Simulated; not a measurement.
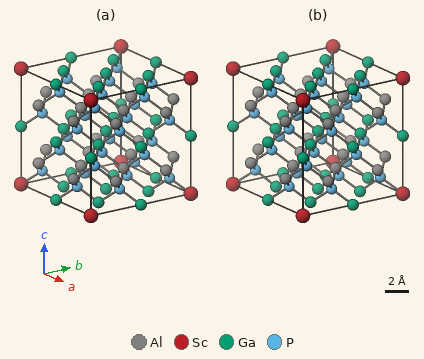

The structure of a defect cell of composition ScAl16Ga15P32 (coarse preliminary run) before (left) and after (right) a relaxation, at one scale.

The picture is a ball-and-stick view of the cell of the calculation, reduced to other axes, seen from a free direction. Lengths and directions refer to the drawn axes.

Case: Sc on a Ga site (a), charge +0, atoms relaxed at the host's cell.

Level of theory: DFT PBE, scalar-relativistic, plane waves, PAW. Set-up: plane-wave cutoff 420 eV; k-point mesh 1 × 1 × 1; occupations gaussian; smearing width 0.01 eV; no spin polarisation; atoms relaxed in a fixed cell; force threshold 0.025 eV/Å; at most 45 steps.

> Describe what moved and what it gained.

Over 2 geometry steps the energy falls by 0.444 eV per cell of the calculation. The largest force component goes from 1.3 to 0.017 eV/Å. The largest moves, 0.14 Å, are those of P atoms. Largest moves by element: P 0.14 Å, Ga 0.04 Å, Al 0.03 Å. Sc stays in place. The cell doesn't change. Near-neighbour distances that change, for instance: P–Sc 2.388 → 2.526 Å, Al–P 2.381 → 2.365 Å, Ga–P 2.388 → 2.374 Å. Among the angles between lasting bonds that change: P–Ga–P 109.3° → 106.2°, P–Al–P 109.3° → 106.5°, Al–P–Sc 109.4° → 106.8°.

A run of the PBE relaxation behind this (64 atoms in its input) needed 16 s on 4 threads of Intel Xeon 6975P-C (Granite Rapids), with a peak memory of 1.5 GiB. Command: `dft run input.yaml --threads 4 --pin off --max-ram 10240MiB --backend cpu --events-out ev --progress --plain --runs-dir out`. The machine was shared with other jobs. The program was a development build.
